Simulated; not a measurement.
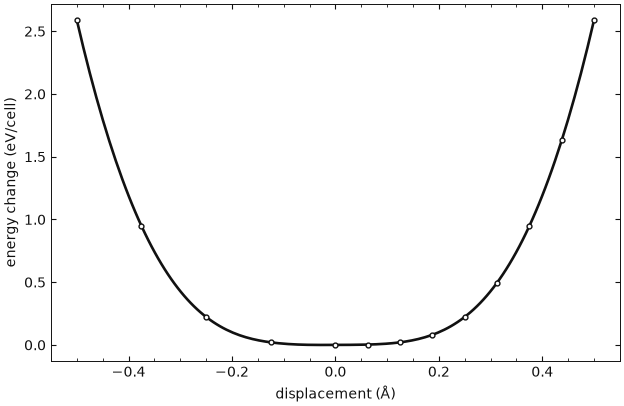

The figure shows the energy change against displacement for TiO₂, space group P4_2/mnm (No. 136).

The given structure:
```yaml
crystal:
  lattice:
    - [4.59675, 0.00000, 0.00000]
    - [0.00000, 4.59675, 0.00000]
    - [0.00000, 0.00000, 2.95367]
  atoms:
    - { symbol: Ti, position: [0.00000, 0.00000, 0.00000] }
    - { symbol: Ti, position: [0.50000, 0.50000, 0.50000] }
    - { symbol: O, position: [0.30461, 0.30461, 0.00000] }
    - { symbol: O, position: [0.19539, 0.80461, 0.50000] }
    - { symbol: O, position: [0.69539, 0.69539, 0.00000] }
    - { symbol: O, position: [0.80461, 0.19539, 0.50000] }
```

How it was computed, with an electronic-structure code: all atoms of one element of a crystal moved along a line, all else fixed, by plane-wave density functional theory with PAW datasets, free energies less that of the undisturbed cell; scalar-relativistic. Level: r2SCAN, no spin polarisation.

- wave cutoff: 500 eV
- k mesh: 6×6×10
- occupations: Gaussian
- smearing width: 0.05 eV
- k shift: (0, 0, 0) (mesh steps)
- start: relaxed
- moved element: Ti
- direction: (0, 0, 1) (Cartesian unit vector)

The points at displacement −0.375, −0.125, 0.25 and 0.5 follow from computed ones by symmetry.

Q: Is the starting structure at a minimum along this coordinate?

A: Yes: the energy rises on both sides of the starting structure, which is therefore a minimum along this path.

Cost: 9 of the runs behind this (r2SCAN single point; inputs of 6 atoms) needed 28 to 54 s of wall time each (median 40 s), on one thread of Intel Xeon at 2.5 GHz (Skylake/Cascade Lake). Launch command: `dft run input.yaml --threads 1 --pin off --max-ram 2560MiB --backend cpu --events-out ev --progress --plain --runs-dir out`. The hosts were shared with other jobs. The program was a development build.
